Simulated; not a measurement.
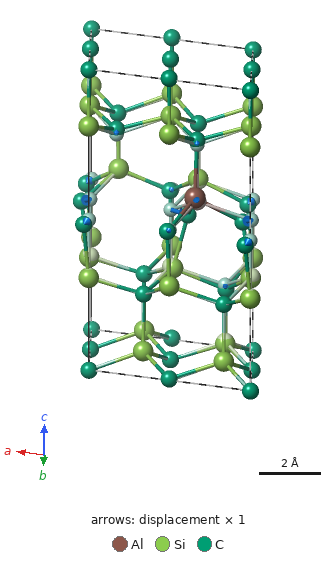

This is a relaxation of a defect cell of composition AlSi14C16. The starting structure is drawn faded, the final one solid; blue arrows show the displacements, at their true length.

A ball-and-stick model of the cell of the calculation (origin shifted), seen from a free direction.

Case: Al on a Si site beside a Si vacancy, charge +0, atoms relaxed.

Method: DFT PBE, scalar-relativistic, plane waves, PAW. Set-up: plane-wave cutoff 420 eV; k-point mesh 2 × 2 × 2; occupations gaussian; smearing width 0.02 eV; collinear spin; atoms relaxed in a fixed cell; force threshold 0.02 eV/Å; at most 60 steps.

Question: Which element moves most?

Answer: Carbon: up to 0.59 Å, against 0.20 Å for aluminium.

Question: Describe the change and its energy.

Answer: The largest moves, 0.59 Å, are those of C atoms. Largest moves by element: C 0.59 Å, Al 0.20 Å, Si 0.10 Å. The lattice vectors keep their values. Among the contacts that change: C–C 3.094 → 2.104 Å, C–Si 1.896 → 1.829 Å, Al–C 1.896 → 1.945 Å, C–Si 1.893 → 1.848 Å. Bond angles that change, for instance: C–Al–C 109.4° → 66.1°, C–Si–C 109.4° → 78.8°, C–Si–C 109.3° → 97.3°. Over 8 geometry steps the energy falls by 1.623 eV per cell of the calculation. The largest force component goes from 2.1 to 0.013 eV/Å.

Limits of the set-up: the periodic images lie only 6.2 Å apart, so the values are limited by the cell's size.

Timing: a run of the PBE relaxation behind this (31 atoms in its input) took 26 s of wall time on 4 threads of AMD EPYC 9R45 (Zen 5), with a peak memory of 1.3 GiB. The command was `dft run input.yaml --threads 4 --pin off --max-ram 8192MiB --backend cpu --events-out ev --progress --plain --runs-dir out`. The host was shared with other jobs. The program was a development build.
